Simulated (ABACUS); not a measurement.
## A series of single points on SrAlSi

System: SrAlSi (P-6m2, 3 atoms in the cell).
Method: Kohn-Sham DFT of a periodic cell, PBE, PseudoDojo NC SR 0.4.1 PBE standard, no spin polarisation (ABACUS 3.10.1).

The 7 runs differ only in the geometry, by an even scaling of the cell at fixed fractional positions. The structure derives from a Materials Project entry.

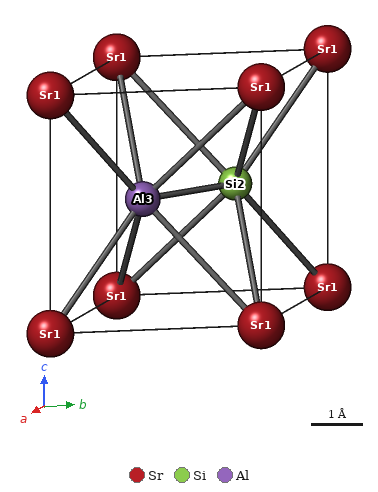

Figure 1. The structure of run 4 (ball-and-stick view of the cell of the calculation, seen slightly off an axis; atoms are numbered from 1 in the order of the input).

### Input of run 4
```
INPUT_PARAMETERS
suffix              SrAlSi
calculation         scf
basis_type          pw
pseudo_dir          ./
symmetry            1
dft_functional      pbe
ecutwfc             68
pseudo_rcut         7
nspin               1
nbands              13
ks_solver           dav
smearing_method     fd
smearing_sigma      0.00367493
scf_thr             1e-08
scf_nmax            100
mixing_type         broyden
mixing_beta         0.7
cal_force           1
cal_stress          1
kpar                4
```

### File STRU of run 4
```
ATOMIC_SPECIES
Sr 87.6200 Sr.upf
Si 28.0850 Si.upf
Al 26.9815 Al.upf

LATTICE_CONSTANT
1.8897261246

LATTICE_VECTORS
4.2497802178 0.0000000000 0.0000000000
-2.1248901089 3.6804176291 0.0000000000
0.0000000000 0.0000000000 4.7794960900

ATOMIC_POSITIONS
Direct

Sr
0.0
1
0.0000000000 0.0000000000 0.0000000000 1 1 1

Si
0.0
1
0.3333333333 0.6666666667 0.5000000000 1 1 1

Al
0.0
1
0.6666666667 0.3333333333 0.5000000000 1 1 1
```

### File KPT of run 4
```
K_POINTS
0
Gamma
7 7 6 0 0 0
```

Command:
```bash
OMP_NUM_THREADS=1 mpirun -np 4 abacus > log
```

Run 6 differs from it as follows:
```diff
-4.2497802178 0.0000000000 0.0000000000
--2.1248901089 3.6804176291 0.0000000000
-0.0000000000 0.0000000000 4.7794960900
+4.3057047918 0.0000000000 0.0000000000
+-2.1528523959 3.7288497309 0.0000000000
+0.0000000000 0.0000000000 4.8423914091
```

### Results, with one run withheld

```csv
run,volume per atom (Å³),"free energy per atom, from the lowest run given (meV)",pressure (GPa)
1,23.424,19.86,4.22
2,23.922,9.04,2.75
3,24.420,2.57,1.43
4,24.919,0.00,0.23
5,25.417,0.96,−0.84
6,25.915,?,?
7,26.414,12.06,−2.67
```

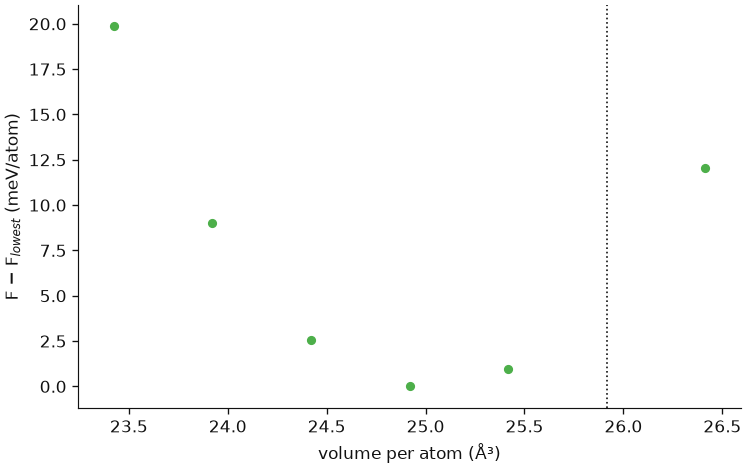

Figure 2. Free energy per atom of the runs given; the dotted line marks run 6.

Fit the runs given and predict run 6.

A cubic polynomial in V^(−2/3) (the Birch–Murnaghan form), fitted to the 6 runs given, misses them by under 0.01 meV per atom. With x = V^(−2/3) − 0.11784 Å⁻², it reads F = 0.57832 + 1368.6 x + 7.1648e+05 x² + 9.3758e+05 x³ (meV per atom). At run 6 it gives 5.08 meV per atom, and the run itself gives 5.08. The slope of the fit gives a pressure −dF/dV of −1.80 GPa there, and the run prints −1.81 GPa. The fit has its minimum at 25.025 Å³ per atom, where V d²F/dV² gives 55.5 GPa. Cell shape and fractional positions are held, so this is the stiffness under even scaling; the relaxed bulk modulus wasn't computed.

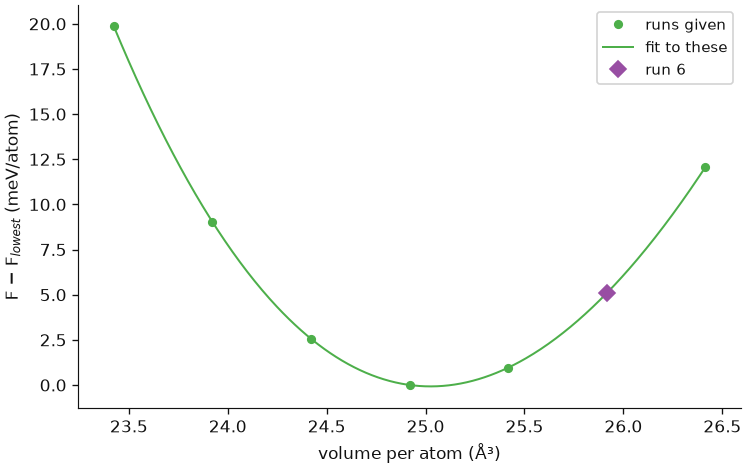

Figure 3. The fit and the withheld run.

### Some lines of the output (run 6)
```
[...]
                          Volume (Bohr^3) = 524.657
                             Volume (A^3) = 77.7461
 E_Fermi        0.5092744707         6.9290346481
 E_Fermi        0.5112281381         6.9556156559
 E_Fermi        0.5115266635         6.9596773026
 E_Fermi        0.5118930496         6.9646622408
 E_Fermi        0.5119993812         6.9661089572
 E_Fermi        0.5120385781         6.9666422577
 E_KS(sigma->0) -81.6525592241       -1110.9400617309
 E_Fermi        0.5120419530         6.9666881761
 final etot is -1110.9439954 eV
 EFERMI = 6.9666881761 eV
 TOTAL-PRESSURE: -18.061982 KBAR
 !FINAL_ETOT_IS -1110.9439954402353123 eV
```

Run times: 7 timed runs behind this (PBE equation of state; inputs of 3 atoms) took 14 to 16 s of wall time each (median 15 s), on 4 MPI ranks of Intel Xeon Platinum 8259CL (Skylake/Cascade Lake). The hosts were shared with other jobs, which can slow a run.
